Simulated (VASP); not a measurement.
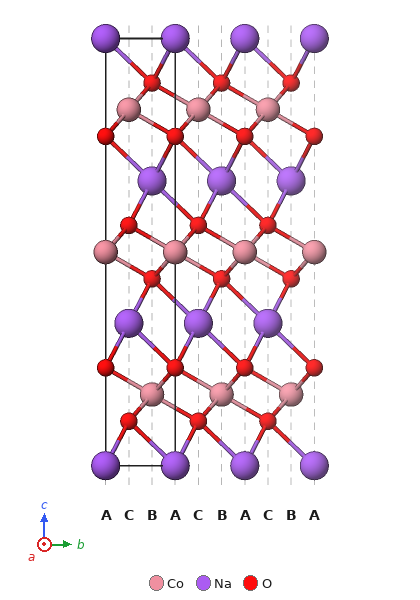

Projection along an edge of the hexagonal mesh, stacking direction c upwards. The dashed lines mark the three columns A (0, 0), B (1/3, 2/3) and C (2/3, 1/3). The sequence starts with the first layer at or above the cell's origin.

NaCoO₂ (space group R-3m, No. 166): the end point of a relaxation with VASP Kohn-Sham DFT of a periodic cell, PBEsol, VASP PAW PBE potentials, recommended (VASP).

Q: List the layers of one repeat.

A: Na(A) – O(C) – Co(B) – O(A) – Na(C) – O(B) – Co(A) – O(C) – Na(B) – O(A) – Co(C) – O(B) (twelve layers in 15.37 Å).

Q: How are the O layers alone stacked?

A: O layers alone: CABCAB, the cubic type.

Q: Which positions between or in the O layers do the other atoms fill?

A: Co: three octahedral sites; Na: three octahedral sites in each hexagonal cell.

Q: What short polytype symbol fits?

A: Polytype symbol O3, Delmas's symbol (site of Na and number of slabs in the repeat).

Heights of the layers:

```tsv
layer	atoms (column)	height (Å)	to next (Å)
1	Na(A)	0.00	1.60
2	O(C)	1.60	0.96
3	Co(B)	2.56	0.96
4	O(A)	3.52	1.60
5	Na(C)	5.12	1.60
6	O(B)	6.72	0.96
7	Co(A)	7.68	0.96
8	O(C)	8.64	1.60
9	Na(B)	10.25	1.60
10	O(A)	11.85	0.96
11	Co(C)	12.81	0.96
12	O(B)	13.77	1.60
```

Time and hardware: the PBEsol cell relaxation behind this (4 atoms in its input) took 9.6 min (wall time) on one MPI rank of Intel Xeon 6975P-C (Granite Rapids). Command: `mpirun -np 1 vasp_std > vasp.out`. The host was shared, so the time is rough.
